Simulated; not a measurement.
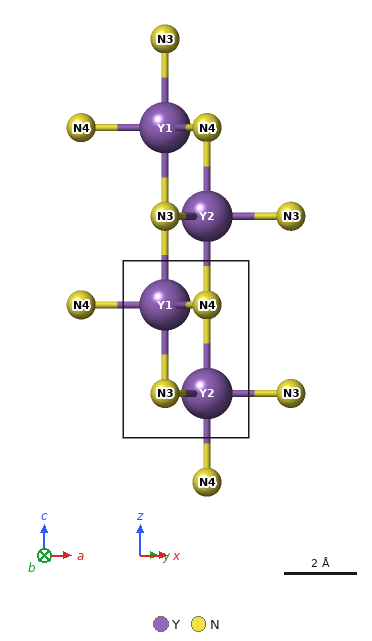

Energy scan for a crystal of YN (P6_3/mmc), in which the ratio of the cell's length along z to its lengths across, counted as 1 for the reference, is changed at fixed volume (a c/a path), with the atoms kept at their fractional coordinates. x, y and z are the Cartesian axes of the input. The picture shows the reference cell. A ball-and-stick model of the cell of the calculation, repeated 1 × 2 × 2 with one cell outlined, seen along the b axis.

These are results of DFT PBE, scalar-relativistic, plane waves, PAW, not measurements. Set-up: plane-wave cutoff 420 eV; k-point mesh 9 × 9 × 6; occupations gaussian; smearing width 0.05 eV; no spin polarisation. Energies (free energies at the smearing named) are counted from the cell as listed in its source, which wasn't relaxed.

```xyz
4
Lattice="4.0399 0.0000 0.0000 -2.0199 3.4986 0.0000 0.0000 0.0000 4.9298" Properties=species:S:1:pos:R:3 pbc="T T T"
Y     0.0000    2.3324    3.6974
Y     2.0199    1.1662    1.2325
N     0.0000    2.3324    1.2325
N     2.0199    1.1662    3.6974
```

Give the energy at each point (the relative ratio: 0.80, 0.85, 0.92, 0.96, 1.00, 1.05, 1.10, 1.20, 1.30).

Answer.
| axial ratio over its reference value | energy change (meV/atom) |
| --- | --- |
| 0.80 | 469 |
| 0.85 | 223 |
| 0.92 | 51 |
| 0.96 | 11 |
| 1.00 | 0 |
| 1.05 | 15 |
| 1.10 | 53 |
| 1.20 | 183 |
| 1.30 | 370 |

The lowest computed point lies at the relative ratio 1.00 (0 meV/atom). The end points stand at 469 meV/atom (0.80) and 370 meV/atom (1.30). The unrelaxed reference is under a pressure of −1.2 GPa. The distortion keeps the space group P6_3/mmc. At the relative ratio 1.30 the cell of the drawing goes a 4.040 → 3.702 Å, b 4.040 → 3.702 Å, c 4.930 → 5.872 Å. The band gap on the mesh, 0.74 eV in the reference, closes at 0.80.

Timing: 9 of the runs behind this (PBE single point; inputs of 4 atoms) took 2.7 to 3 s of wall time each (median 2.8 s), on one thread (processor not recorded). The program was a development build.
